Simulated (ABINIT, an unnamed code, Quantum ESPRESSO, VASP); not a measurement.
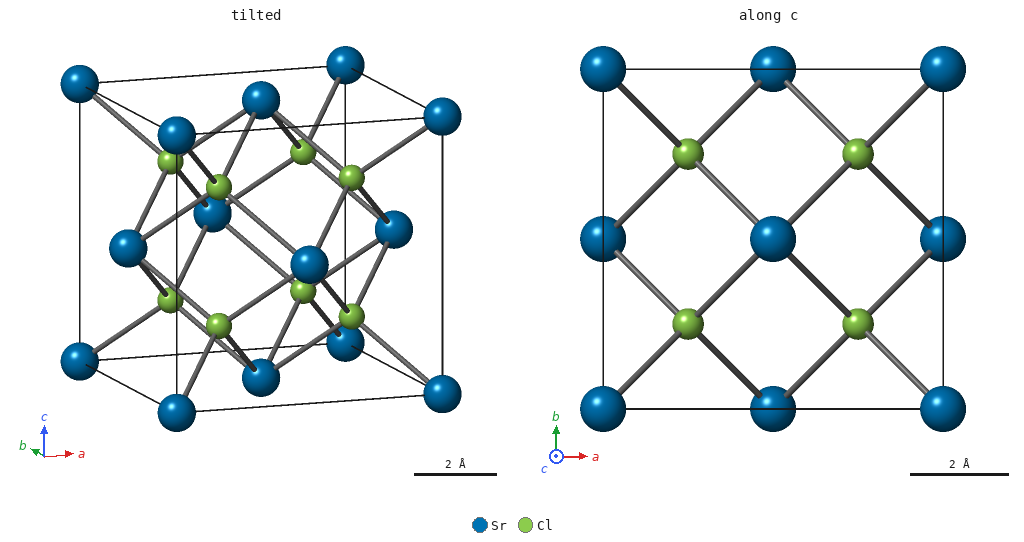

SrCl₂, fluorite (CaF₂ type), space group Fm-3m (No. 225), a = 6.977 Å, b = 6.977 Å, c = 6.977 Å, α = 90.00°, β = 90.00°, γ = 90.00° (28.30 Å³/atom). The crystal in a ball-and-stick representation, seen slightly off an axis and along the c axis. The frame is the conventional unit cell; atoms at its boundary are shown with their periodic copies. The cell is a structure as deposited in the Crystallography Open Database.

The cell was scaled uniformly, at fixed shape and fractional positions, in four programs or potential sets. Alike in all runs: functional PBE; k mesh 7 × 7 × 7 on the run's cell of 3 atoms; occupations fermi-dirac, width 0.05 eV; no spin polarisation; no spin-orbit coupling.

Energies from ABINIT (JTH PAW PBE v2.0):

```tsv
volume (Å³/atom)	E − E(lowest point) (meV/atom)
26.601	26.01
27.167	15.01
27.733	7.31
28.299	2.31
28.865	0.00
29.431	0.17
29.997	2.58
```

Fit a third-order Birch-Murnaghan equation of state to these points.

Answer. V0 = 29.11 Å³/atom (a0 = 7.043 Å), B0 = 34.4 GPa and B0′ = 3.1. V0 lies 2.9 % above the volume of the cell as given.

The same fit in all programs:

```tsv
program	V0 (Å³/atom)	a0 (Å)	B0 (GPa)	B0′
ABINIT (JTH PAW PBE v2.0)	29.11	7.043	34.4	3.1
Quantum ESPRESSO (SSSP 1.3 efficiency)	29.08	7.040	33.7	4.5
VASP (PBE potentials, release 64 Sr_sv, Cl)	29.20	7.050	33.6	4.6
unnamed-code LAPW (all-electron)	?	?	?	?
```

Estimate the row of unnamed-code LAPW (all-electron).

Answer. V0 = 29.09 Å³/atom, a0 = 7.041 Å, B0 = 33.6 GPa and B0′ = 4.5. The other rows span 29.08 to 29.20 Å³/atom and 33.6 to 34.4 GPa.

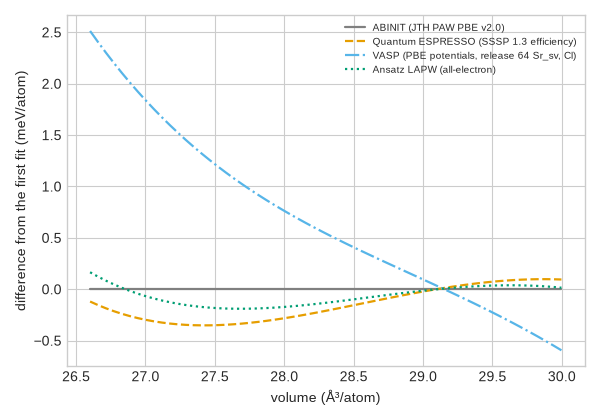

Each fitted curve, counted from its own minimum, less that of ABINIT (JTH PAW PBE v2.0). With one functional throughout, the spread comes from potentials, basis sets and numerical settings; B0′ is uncertain by a few tenths over so narrow a range. That of ABINIT (JTH PAW PBE v2.0) lies further off, for reasons not traced.

How long it took:

- ABINIT: on 1 thread of an Arm Neoverse V1, started by `abinit run.abi > log 2>&1`.
- Quantum ESPRESSO: on 1 thread of an Arm Neoverse V1, started by `OMP_NUM_THREADS=1 pw.x -in pw.in > pw.out`.
- VASP: on 1 core of an Intel Xeon 6975P-C (Granite Rapids), started by `mpirun -np 1 vasp_std > vasp.out`.
- unnamed code: 23 s of wall time on 2 threads of an Intel Xeon Platinum 8488C (Sapphire Rapids).

Timed once on a shared host, so it is rough. Covers the whole scan over volumes. The unnamed code was a development build. The version of Quantum ESPRESSO was 7.5.
